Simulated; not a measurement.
System: H on a slab of content WO₂.

Structure:
```yaml
crystal:
  lattice:
    - [2.70000, 0.00000, 0.00000]
    - [0.00000, 4.99670, 0.00000]
    - [0.00000, 0.00000, 26.68910]
  atoms:
    - { symbol: O, position: [0.50000, 0.21955, 0.31848] }
    - { symbol: W, position: [0.00000, 0.00000, 0.35959] }
    - { symbol: O, position: [0.50000, 0.78045, 0.40069] }
    - { symbol: O, position: [0.00000, 0.28045, 0.41209] }
    - { symbol: W, position: [0.50000, 0.50000, 0.45320] }
    - { symbol: O, position: [0.00000, 0.71955, 0.49430] }
    - { symbol: O, position: [0.50000, 0.22115, 0.50754] }
    - { symbol: W, position: [0.00000, 0.99440, 0.54620] }
    - { symbol: O, position: [0.50000, 0.76895, 0.58929] }
    - { symbol: O, position: [0.00000, 0.24733, 0.60668] }
    - { symbol: W, position: [0.50000, 0.49561, 0.63744] }
    - { symbol: O, position: [0.00000, 0.54576, 0.68915] }
```

How it was computed, with an electronic-structure code: adsorption at several starting sites on a slab cut from the named crystal, one adsorbate a surface cell, the lower planes held, the adsorption energy counts from the clean slab and the free, spin-polarised adsorbate, negative where bound, plane waves with PAW datasets, Γ-centred k mesh. Level: PBE, no spin polarisation.

| setting | value |
| --- | --- |
| crystal formula | WO2 |
| crystal space group number | 136 |
| Miller index h | 1 |
| Miller index k | 0 |
| Miller index l | 0 |
| top plane | O |
| bottom plane | O |
| planes | 12 |
| surface cell | (1, 1) |
| slab thickness as cut | 9.69 Å |
| vacuum | 17 Å |
| surface area | 13.49 Å² |
| wave cutoff | 420 eV |
| k mesh | 11×6×1 |
| occupations | Gaussian |
| smearing width | 0.1 eV |
| boundary | dipole corrected |
| adsorbate | H |

Sites are named by a rule of distances and placed in fractions of the cell vectors a and b; the slab's top layers relax too; key: 1 = top site at (0.00, 0.55); 2 = hollow site at (0.50, 0.05).

What does the calculation give for the adsorption energy of each starting site?

The adsorbate slid sideways from no. 2 (by 0.7 Å). Among these starts the lowest is no. 2, at −1.967 eV; no. 1 is 0.417 eV higher.

| starting site | adsorption energy (eV) | height over highest slab atom (Å) | lateral move (Å) | dipole change (e Å) |
| --- | --- | --- | --- | --- |
| no. 1 | −1.550 | 0.792 | 0.12 | 0.320 |
| no. 2 | −1.967 | −0.581 | 0.65 | −0.061 |

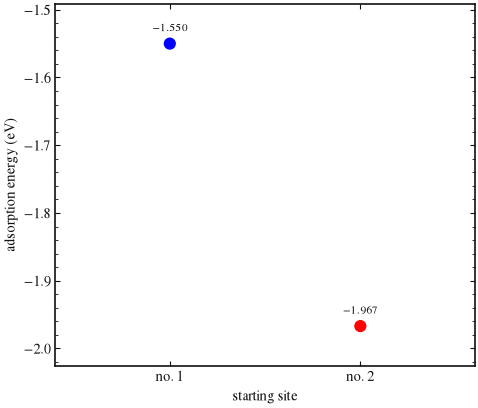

Note: no spin polarisation, a magnetic state may lie lower; xc potential rough in thin density.

Run times: 3 timed runs behind this (PBE relaxation; inputs of 12 to 13 atoms) took 2.5 to 5.6 min of wall time each, on 2 threads of Intel Xeon Platinum 8259CL (Skylake/Cascade Lake) or Intel Xeon Platinum 8488C (Sapphire Rapids). Launch command: `dft run input.yaml --threads 2 --pin off --max-ram 5120MiB --backend cpu --events-out ev --progress --plain --runs-dir out`. The hosts were shared, so the times are rough. The program was a development build.
